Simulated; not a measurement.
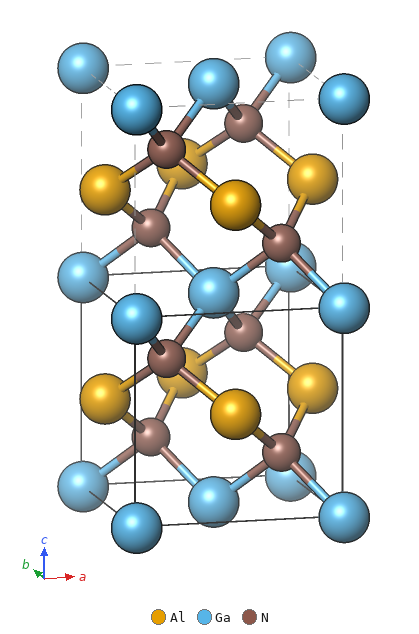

The image is a ball-and-stick drawing of a crystal, viewed slightly off an axis. Solid lines give the conventional unit cell, repeated here 1×1×2 times.

AlGaN$_{2}$, space group C2 (No. 5), a = 4.44 Å, b = 4.44 Å, c = 4.42 Å, α = 90.00°, β = 90.00°, γ = 90.00°.

The numbers come from an electronic-structure code, DFT r2SCAN, scalar-relativistic, plane waves, PAW, using plane waves to 500 eV, k-points about 0.25 Å⁻¹ apart, Gaussian smearing of 0.05 eV, no spin polarisation.

What is the band gap, if any?

An insulator at this level, with a gap of 3.12 eV on the k-mesh (the true edges may lie between mesh points, so the gap can be somewhat smaller).

What pressure does the calculation give for this cell?

The computed pressure is -0.6 GPa (stretched: it would shrink). The stress isn't hydrostatic: its largest component is 2.8 GPa in size.

The structure was taken from a structure listed in the Materials Project. The cell was then strained or its atoms displaced on purpose. It was run through an electronic-structure code as a DFT input.

At this level of theory the run's own cell isn't at rest (forces up to 2.4 eV/Å), so its distances can differ from those at equilibrium, the more so the softer the solid.

The r2SCAN single point behind this (4 atoms in its input) took 4.7 s of wall time on 2 threads of Intel Xeon 6975P-C (Granite Rapids), with a peak memory of 0.53 GiB. The command was `dft run input.yaml --threads 2 --pin off --max-ram 5120MiB --backend cpu --events-out ev --progress --plain --runs-dir out`. The host was shared with other jobs. The program was a development build.
